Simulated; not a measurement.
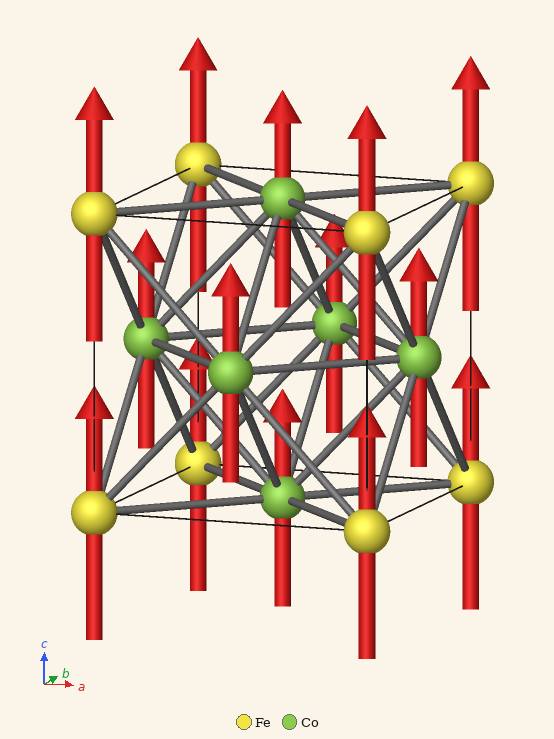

Crystal structure, ball-and-stick style, seen slightly off an axis. Atoms at the boundary of the simulation cell (the box) are drawn once for each face, edge or corner they touch. Arrows are the site magnetic moments above 0.25 μB; longer means larger, and red and blue are up and down (without spin-orbit coupling the axis itself is arbitrary).

This is the state reached for FeCo3. Results below were computed with DFT PBEsol, scalar-relativistic, plane waves, PAW; the settings were a cutoff energy of 420 eV, Brillouin-zone sampling on a 14×14×14 mesh, Gaussian smearing of 0.15 eV, collinear spins.

Q: Which kind of magnetic order is this?

A: Ferromagnetic (within this cell). Site moments: 1 Fe +2.2 μB and 3 Co +1.4 μB. The net spin moment of the whole cell is 6.2 μB.

The model was built from a structure listed in the Materials Project. The cell was then strained or its atoms displaced on purpose. It was the input of a calculation with the program.

At this level of theory the cell isn't at rest (compressed, at 20 GPa), so its distances can differ from those at equilibrium, the more so the softer the solid, and its magnetic state may change on relaxation.

Cost: the PBEsol single point behind this (4 atoms in its input) took 2.4 min of wall time on one thread of Arm Neoverse V1, with a peak memory of 0.98 GiB. Launch command: `dft run input.yaml --threads 1 --pin off --max-ram 2560MiB --backend cpu --events-out ev --progress --plain --runs-dir out`. The host was shared, so the time is rough. The program was a development build.
